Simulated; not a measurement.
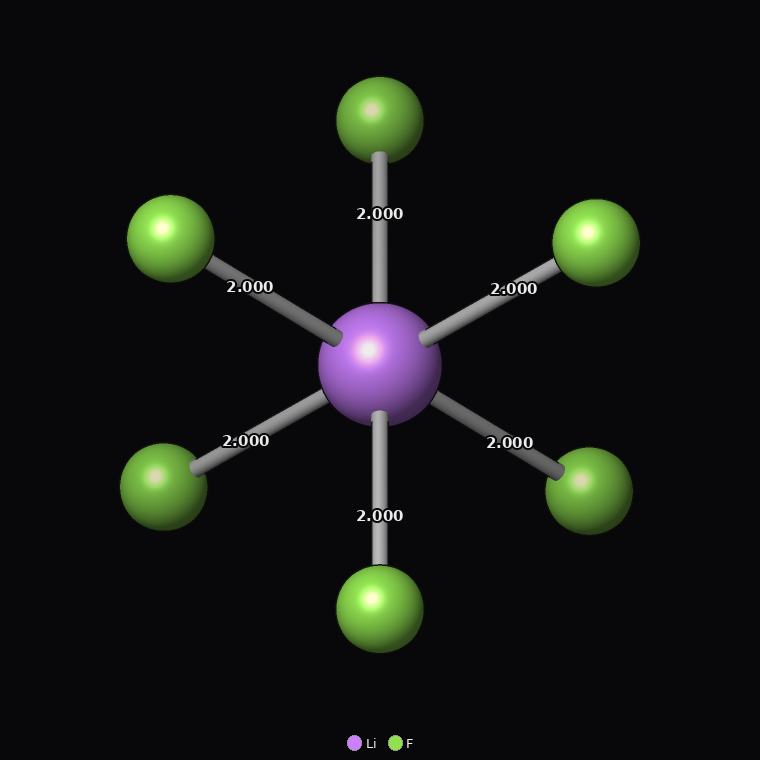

The surroundings of site Li1 (at 0.000, 0.000, 0.000) in LiF (Fm-3m, No. 225), with bond lengths in Å.

Origin of the cell: the geometry relaxed with DFT PBE+D3(BJ), scalar-relativistic, plane waves, PAW.

```xyz
8
Lattice="4.0006 0.0000 0.0000 0.0000 4.0006 0.0000 0.0000 0.0000 4.0006" Properties=species:S:1:pos:R:3 pbc="T T T"
Li    0.0000    0.0000    0.0000
F     2.0003    0.0000    0.0000
Li    0.0000    2.0003    2.0003
F     2.0003    2.0003    2.0003
Li    2.0003    0.0000    2.0003
F     0.0000    0.0000    2.0003
Li    2.0003    2.0003    0.0000
F     0.0000    2.0003    0.0000
```

Bond valence s = exp((R0 − d)/b), R0 fitted to published crystal structures with b = 0.37 Å; R0 in Å: Li+–F 1.348.

> Calculate the bond-valence sum of Li1 from the bonds drawn.

6 × 0.172 = 1.03 v.u., against a formal valence of 1: a close match.

> And over the whole structure?

| site | x, y, z | formal valence | bond-valence sum | difference |
| --- | --- | --- | --- | --- |
| Li1 | 0.000, 0.000, 0.000 | +1 | 1.06 | 0.06 |
| F1 | 0.500, 0.000, 0.000 | −1 | 1.06 | 0.06 |

These sums include all anions within 5 Å. The global instability index (root mean square of the differences over all atoms) is 0.06 v.u.: little strain. Cells relaxed with PBE tend to have slightly long bonds, which would lower such sums; a cell held at other lengths needn't follow.

Cost: the PBE+D3(BJ) cell relaxation behind this (2 atoms in its input) needed 3.5 s (wall time) on one thread of Intel Xeon Platinum 8259CL (Skylake/Cascade Lake), with a peak memory of 0.35 GiB. Command: `dft run input.yaml --threads 1 --pin off --max-ram 2048MiB --backend cpu --events-out ev --progress --plain --runs-dir out`. The host was shared, so the time is rough. The program was a development build.
